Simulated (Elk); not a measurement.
# HfB: 7 runs along one coordinate

System: HfB (2 atoms in the cell).
Method: Kohn-Sham DFT of a periodic cell, LDA, APW+lo converged, no spin polarisation (Elk 11.2.3 (patched build)).

The 7 runs differ only in the geometry, by an even scaling of the cell at fixed fractional positions. The structure derives from an entry of the Crystallography Open Database.

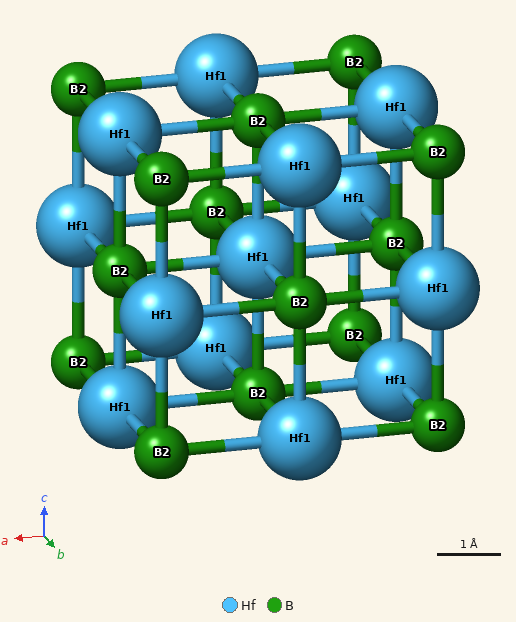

Figure 1. The structure of run 4 (ball-and-stick view of the cell 4 times as large as that of the calculation, set on its symmetry axes, seen at an oblique angle; atoms are numbered from 1 in the order of the input).

## Input (elk.in) of run 4
```
tasks
  0

xctype
  3

rgkmax
  10.0

gmaxvr
  20.0

lmaxapw
  10

lmaxo
  8

nrmtscf
  1.5

nxlo
  2

lorbcnd
  .true.

nempty
  8

epspot
  1e-06

epsengy
  1e-05

maxscl
  120

stype
  3

swidth
  0.001837466

tforce
  .true.

sppath
  './'

avec
  0.00000000000 4.36526734789 4.36526734789
  4.36526734789 0.00000000000 4.36526734789
  4.36526734789 4.36526734789 0.00000000000

atoms
  2
  'Hf.in'
  1
  0.5000000000 0.5000000000 0.5000000000   0.000 0.000 0.000
  'B.in'
  1
  0.0000000000 0.0000000000 0.0000000000   0.000 0.000 0.000

ngridk
  10 10 10
```

## Species file Hf.in of run 4
```
 'Hf'                                       : spsymb
 'hafnium'                                  : spname
  -72.0000                                  : spzn
   325367.3659                              : spmass
  0.235702E-06    2.4800    52.7922    700    : rminsp, rmt, rmaxsp, nrmt
  21                                        : nstsp
   1   0   1   2.00000  T                   : nsp, lsp, ksp, occsp, spcore
   2   0   1   2.00000  T
   2   1   1   2.00000  T
   2   1   2   4.00000  T
   3   0   1   2.00000  T
   3   1   1   2.00000  T
   3   1   2   4.00000  T
   3   2   2   4.00000  T
   3   2   3   6.00000  T
   4   0   1   2.00000  T
   4   1   1   2.00000  T
   4   1   2   4.00000  T
   4   2   2   4.00000  T
   4   2   3   6.00000  T
   4   3   3   6.00000  F
   4   3   4   8.00000  F
   5   0   1   2.00000  F
   5   1   1   2.00000  F
   5   1   2   4.00000  F
   5   2   2   2.00000  F
   6   0   1   2.00000  F
   1                                        : apword
    0.1500   0  F                           : apwe0, apwdm, apwve
   0                                        : nlx
   7                                        : nlorb
   0   2                                    : lorbl, lorbord
    0.1500   0  F                           : lorbe0, lorbdm, lorbve
    0.1500   1  F
   1   2                                    : lorbl, lorbord
    0.1500   0  F                           : lorbe0, lorbdm, lorbve
    0.1500   1  F
   2   2                                    : lorbl, lorbord
    0.1500   0  F                           : lorbe0, lorbdm, lorbve
    0.1500   1  F
   3   2                                    : lorbl, lorbord
    0.1500   0  F                           : lorbe0, lorbdm, lorbve
    0.1500   1  F
   3   2                                    : lorbl, lorbord
    0.1500   0  F                           : lorbe0, lorbdm, lorbve
   -0.5852   0  T
   0   2                                    : lorbl, lorbord
    0.1500   0  F                           : lorbe0, lorbdm, lorbve
   -2.4529   0  T
   1   2                                    : lorbl, lorbord
    0.1500   0  F                           : lorbe0, lorbdm, lorbve
   -1.2221   0  T
```

## Species file B.in of run 4
```
 'B'                                        : spsymb
 'boron'                                    : spname
  -5.00000                                  : spzn
   19707.24742                              : spmass
  0.894427E-06    1.5900    45.4840    300    : rminsp, rmt, rmaxsp, nrmt
   3                                        : nstsp
   1   0   1   2.00000  T                   : nsp, lsp, ksp, occsp, spcore
   2   0   1   2.00000  F
   2   1   1   1.00000  F
   1                                        : apword
    0.1500   0  F                           : apwe0, apwdm, apwve
   0                                        : nlx
   2                                        : nlorb
   0   2                                    : lorbl, lorbord
    0.1500   0  F                           : lorbe0, lorbdm, lorbve
    0.1500   1  F
   1   2                                    : lorbl, lorbord
    0.1500   0  F                           : lorbe0, lorbdm, lorbve
    0.1500   1  F
```

Command:
```bash
OMP_NUM_THREADS=2 elk
```

Run 2 has the same physical settings and fractional positions; its lattice vectors (Å) are:
```
   0.000000    2.278780    2.278780
   2.278780    0.000000    2.278780
   2.278780    2.278780    0.000000
```

## Results, with one run withheld

```tsv
run	volume per atom (Å³)	free energy per atom, from the lowest run given (meV)
1	11.587	172.84
2	11.833	?
3	12.080	82.83
4	12.326	51.08
5	12.573	27.13
6	12.819	10.31
7	13.066	0.00
```

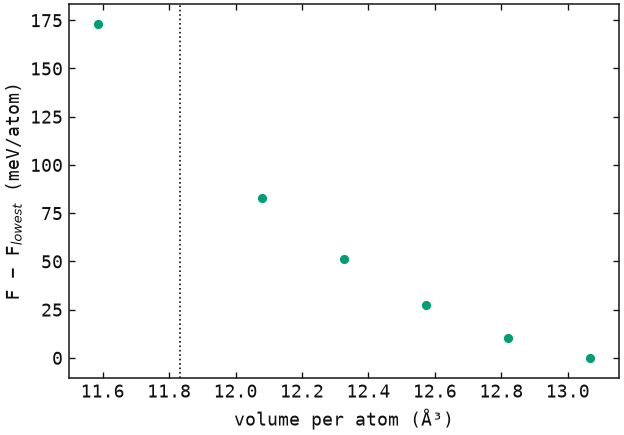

Figure 2. Free energy per atom of the runs given; the dotted line marks run 2.

Fit the runs given and predict run 2.

A cubic polynomial in V^(−2/3) (the Birch–Murnaghan form), fitted to the 6 runs given, misses them by at most 0.03 meV per atom. With x = V^(−2/3) − 0.18674 Å⁻², it reads F = 43.95 + 10372 x + 5.5187e+05 x² − 2.9854e+05 x³ (meV per atom). At run 2 it gives 123.23 meV per atom, and the run itself gives 123.14. The fit has no minimum inside this range.

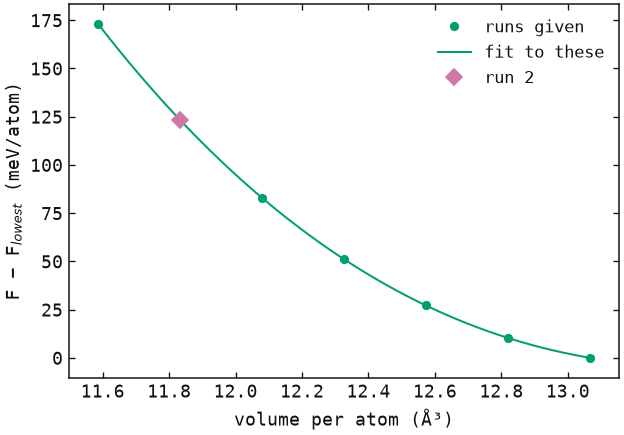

Figure 3. The fit and the withheld run.

## End of the output (run 2)
```
[...]

Charges :
 core                        :    48.00000000
 valence                     :    29.00000000
 interstitial                :    3.347630802
 muffin-tins (core leakage)
  species : 1 (Hf)
   atom 1                    :    70.06748789     (  0.2995122664E-05)
  species : 2 (B)
   atom 1                    :    3.584881308     (  0.3236285995E-03)
 total in muffin-tins        :    73.65236920
 total calculated charge     :    76.99966018
 total charge                :    77.00000000
 error                       :   0.3398192627E-03

┌──────────────────────────────┐
│ Self-consistent loop stopped │
└──────────────────────────────┘

Warning : core states of species 2 leak from the muffin-tin :   0.3236285995E-03

Wrote STATE.OUT

Forces :
 species :    1 (Hf)
  atom :    1
   Hellmann-Feynman          :     0.00000000   -0.00000000   -0.00000000
   IBS                       :    -0.00000000    0.00000000    0.00000000
   total force               :     0.00000000    0.00000000   -0.00000000
   total magnitude           :     0.00000000
 species :    2 (B)
  atom :    1
   Hellmann-Feynman          :     0.00000000   -0.00000000   -0.00000000
   IBS                       :    -0.00000000    0.00000000    0.00000000
   total force               :    -0.00000000   -0.00000000    0.00000000
   total magnitude           :     0.00000000
```

Warnings of the run: core states of species 2 leak from the muffin-tin. Spin–orbit coupling is left out, which matters for Hf.

Run times: 7 timed runs behind this (LDA equation of state; inputs of 2 atoms) took 39 to 44 s of wall time each (median 41 s), on 2 threads of Arm Neoverse V2. The hosts were shared with other jobs, which can slow a run.
